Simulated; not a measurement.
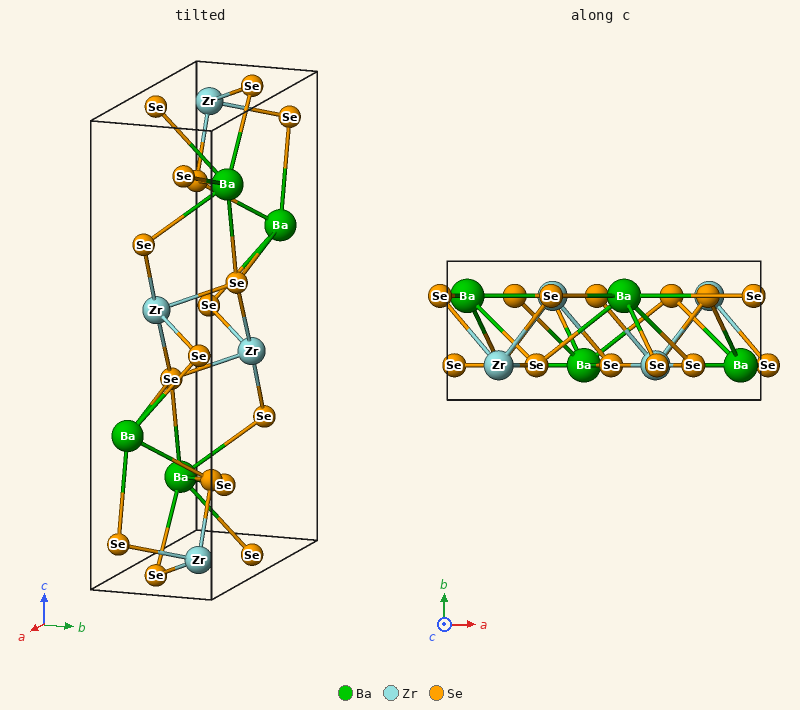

The figure gives a ball-and-stick picture of the atoms, viewed slightly off an axis and along the c axis. The conventional unit cell is outlined; an atom on or near a face, edge or corner is repeated at each equivalent position.

BaZrSe₃, space group Pnma (No. 62), a = 9.163 Å, b = 4.055 Å, c = 15.029 Å, α = 90.00°, β = 90.00°, γ = 90.00°. The initial geometry was a structure listed in the Materials Project. Earlier steps of the study, as a rule a relaxation of our own, may have changed the cell and positions, so they can lie some per cent off the listed ones. It was run through an electronic-structure code as a DFT input.

This one geometry was computed with an electronic-structure code (DFT, plane waves, PAW) at five levels of theory: PBE with spin-orbit coupling, PBE0, PBE, HSE06 and r2SCAN. It was relaxed beforehand with r2SCAN.

Q: How does the band gap change with the level of theory?

A: PBE with spin-orbit coupling: a gap of 0.31 eV, direct; PBE: a gap of 0.37 eV, direct; r2SCAN: a gap of 0.65 eV, direct; HSE06: a gap of 1.01 eV, direct; PBE0: a gap of 1.66 eV, direct.

Q: Collect the results in a table.

A:
| level | cutoff (eV) | k-mesh of the run's cell | gap (eV) | pressure (GPa) |
| --- | --- | --- | --- | --- |
| PBE with spin-orbit coupling | 420 | 4×6×2 | 0.31 | 0.4 |
| PBE0 | 420 | 2×4×2 | 1.66 | -0.5 |
| PBE | 420 | 4×6×2 | 0.37 | 0.4 |
| HSE06 | 420 | 2×4×2 | 1.01 | -0.5 |
| r2SCAN | 500 | 4×6×2 | 0.65 | 0.0 |

Gaps are taken on the k-mesh or band path of each run.

Time and hardware: 5 timed runs behind this (inputs of 20 atoms) needed 15 s to 4.9 min of wall time each (median 24 s), on one NVIDIA H100 GPU, with 2 threads of AMD EPYC 7R13 (Zen 3). Of these: PBE band structure, 15 s; r2SCAN single point, 16 s; PBE0 single point, 4.8 min; HSE06 single point, 4.9 min. The times give a sense of scale, and aren't a controlled comparison. The hosts were shared with other jobs. The program was a development build.
